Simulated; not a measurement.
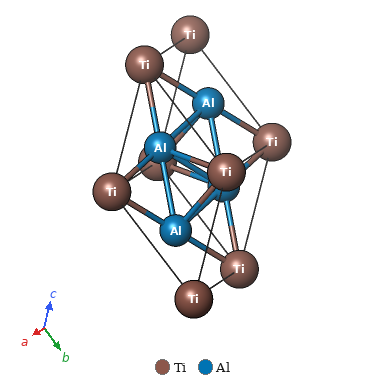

System: TiAl₃, space group I4/mmm (No. 139). The picture shows the cell.

The given structure:
```yaml
crystal:
  lattice:
    - [-1.90777, 1.90777, 4.27700]
    - [1.90777, -1.90777, 4.27700]
    - [1.90777, 1.90777, -4.27700]
  atoms:
    - { symbol: Ti, position: [0.00000, 0.00000, 0.00000] }
    - { symbol: Al, position: [0.50000, 0.50000, 0.00000] }
    - { symbol: Al, position: [0.75000, 0.25000, 0.50000] }
    - { symbol: Al, position: [0.25000, 0.75000, 0.50000] }
```

How it was computed, with an electronic-structure code: one atom of a crystal moved along a line, all else fixed, by plane-wave density functional theory with PAW datasets, free energies less that of the undisturbed cell; scalar-relativistic. Level: PBEsol, no spin polarisation.

```csv
setting,value
wave cutoff,420 eV
k mesh,18×18×18
occupations,Gaussian
smearing width,0.15 eV
k shift,"(0, 0, 0) (mesh steps)"
start,relaxed
moved atom,2
direction,"(0, 0, 1) (Cartesian unit vector)"
```

The points at displacement −0.15, −0.05, 0.1 and 0.2 follow from computed ones by symmetry.

Predict the energy change against displacement. The displacement takes the values −0.200, −0.150, −0.100, −0.050, 0.000, 0.025, 0.050, 0.075, 0.100, 0.125, 0.150, 0.175, 0.200 Å.

The energy rises on both sides of the starting structure, which is therefore the lowest of these points. The energy change is 0.0859 eV/cell at displacement −0.200 Å and 0.0859 eV/cell at 0.200 Å; the lowest computed point is at displacement 0.000 Å (0.0000 eV/cell), and no other minimum shows. The harmonic force constant k (E = k x²/2 near the start) is 4.2 eV/Å².

| displacement (Å) | energy change (eV/cell) |
| --- | --- |
| −0.200 | 0.0859 |
| −0.150 | 0.0478 |
| −0.100 | 0.0211 |
| −0.050 | 0.0053 |
| 0.000 | 0.0000 |
| 0.025 | 0.0013 |
| 0.050 | 0.0053 |
| 0.075 | 0.0118 |
| 0.100 | 0.0211 |
| 0.125 | 0.0331 |
| 0.150 | 0.0478 |
| 0.175 | 0.0654 |
| 0.200 | 0.0859 |

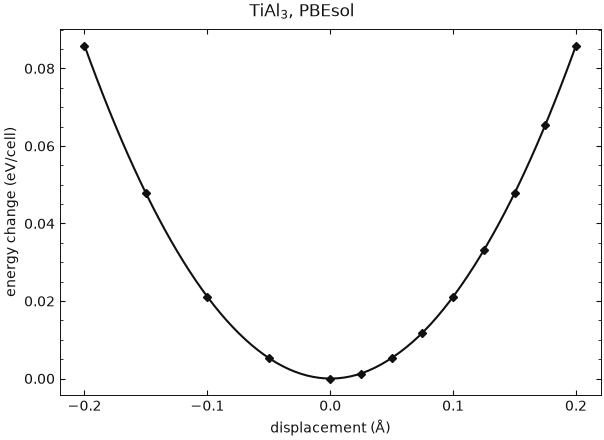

Run times: 9 of the runs behind this (PBEsol single point; inputs of 4 atoms) took 14 to 27 s of wall time each (median 24 s), on one thread of Intel Xeon 6975P-C (Granite Rapids). Launch command: `dft run input.yaml --threads 1 --pin off --max-ram 2560MiB --backend cpu --events-out ev --progress --plain --runs-dir out`. The hosts were shared with other jobs. The program was a development build.
